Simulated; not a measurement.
Consider Ti3Al5.

The calculation's input:

```
crystal:
  lattice:
    - [3.8854354559, 0.0, 0.0]
    - [0.0, 4.0017892636, 0.0]
    - [0.0, 0.0, 8.052437221]
  atoms:
    - { symbol: Ti, position: [0.0, 0.5, 0.2646132914] }
    - { symbol: Ti, position: [0.0, 0.5, 0.7353867086] }
    - { symbol: Ti, position: [0.5, 0.5, 0.0] }
    - { symbol: Al, position: [0.0, 0.0, 0.0] }
    - { symbol: Al, position: [0.0, 0.0, 0.5] }
    - { symbol: Al, position: [0.5, 0.5, 0.5] }
    - { symbol: Al, position: [0.5, 0.0, 0.2417027397] }
    - { symbol: Al, position: [0.5, 0.0, 0.7582972603] }
basis:
  ecutwfc: 420
kpoints:
  mp_grid: { grid: [10, 8, 4] }
hamiltonian:
  xc: pbesol
scf:
  occupations: { method: gaussian, width: 0.15 }
output:
  forces: true
  stress: true
  eigenvalues: true
  write_density: true
  write_potential: true
  elf: true
  volumetric_format: npy
```

Run with:

```sh
dft run input.yaml --threads 2 --pin off --max-ram 5120MiB --backend cpu --events-out ev --progress --plain --runs-dir out
```

Below, planes, directions and counts refer to the conventional cell (a = 3.89 Å, b = 4.00 Å, c = 8.05 Å, α = 90.00°, β = 90.00°, γ = 90.00°).

Space group Pmmm; a cell that goes back to a database of computed crystals (as listed there, or changed since), not necessarily the ambient phase; computed without spin polarisation.

Level of theory: DFT PBEsol, scalar-relativistic, plane waves, PAW.

### What will maps of the valence pseudo-density and electron localisation function show?

Ti–Al (2.71 Å): ρ at the midpoint is about 0.23 e/Å³; the ELF is about 0.35 at the midpoint.
Al–Al (2.75 Å): the density is about 0.24 e/Å³ at the midpoint; the ELF peaks at about 0.70 between the atoms.
Ti–Ti (2.88 Å): the density is about 0.22 e/Å³ at the midpoint; the ELF is about 0.35 at the midpoint.

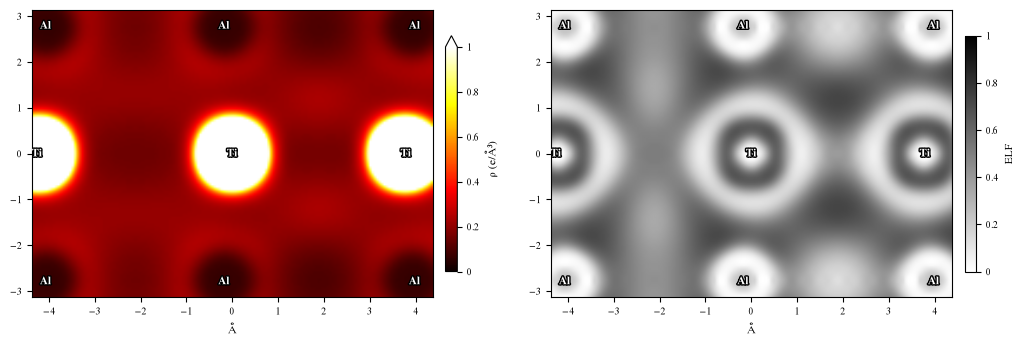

Computed valence pseudo-density and electron localisation function on the (110) plane of the conventional cell, in this order. 

In a PAW calculation such maps are meaningful between the atoms, not at the nuclei.

The PBEsol single point behind this (8 atoms in its input) needed 7.5 s (wall time) on 2 threads of Intel Xeon 6975P-C (Granite Rapids), with a peak memory of 0.63 GiB. The host was shared, and the program was a development build.
